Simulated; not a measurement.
System: zincblende GaAs, space group F-43m (No. 216), 2 atoms in the primitive cell. The cell is scaled uniformly. Computed with an electronic-structure code: r2SCAN, built-in PAW, spin-orbit coupling, no magnetisation, 8×8×8 k mesh, 500 eV cutoff.

At 0.5 GPa the lowest conduction levels at the points plotted lie 0.91 eV (Γ), 1.27 eV (L), 1.66 eV (X) and 2.17 eV (K) above the valence top at Γ.

Question: How does each level move from −3.3 GPa to 5.8 GPa?

Answer: Γ rises by 0.97 eV, L rises by 0.37 eV, X falls by 0.23 eV and K falls by 0.06 eV. Straight lines through the points have slopes of +106 at Γ, +40 at L, −24 at X and −7 at K (meV per GPa). The points bend away from straight lines by up to 0.03 eV, so these are means over the range.

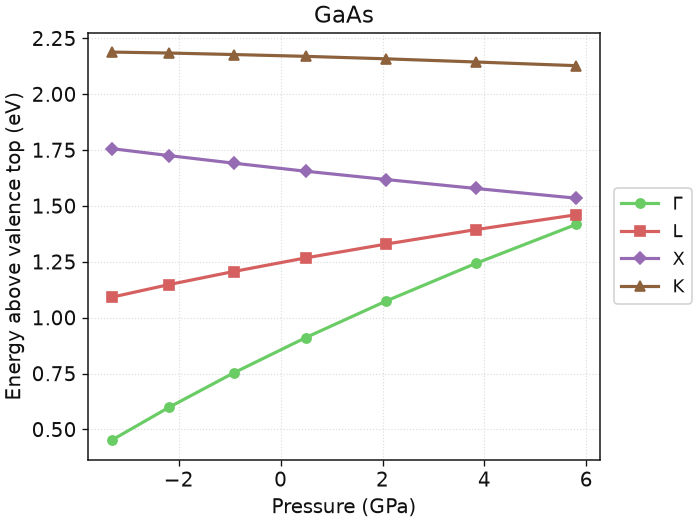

Lowest conduction level at each named k point, counted from the valence-band top at Γ.

| pressure | Γ (eV) | L (eV) | X (eV) | K (eV) | volume (Å³/atom) |
| --- | --- | --- | --- | --- | --- |
| −3.3 GPa | 0.45 | 1.09 | 1.76 | 2.19 | 23.94 |
| −2.2 GPa | 0.60 | 1.15 | 1.73 | 2.18 | 23.49 |
| −0.9 GPa | 0.75 | 1.21 | 1.69 | 2.18 | 23.04 |
| 0.5 GPa | 0.91 | 1.27 | 1.66 | 2.17 | 22.59 |
| 2.1 GPa | 1.07 | 1.33 | 1.62 | 2.16 | 22.14 |
| 3.8 GPa | 1.24 | 1.39 | 1.58 | 2.14 | 21.69 |
| 5.8 GPa | 1.42 | 1.46 | 1.53 | 2.13 | 21.23 |

The PAW data sets were made with another functional. LDA, GGA and most meta-GGA functionals understate gaps.

Time and hardware: 7 timed runs behind this (r2SCAN single point with spin-orbit coupling; inputs of 2 atoms) took 9.5 to 15 s of wall time each (median 12 s), on 2 threads of Arm Neoverse V2. Launch command: `dft run input.yaml --threads 2 --pin off --max-ram 5120MiB --backend cpu --events-out ev --progress --plain --runs-dir out`. The hosts were shared, and the program was a development build.
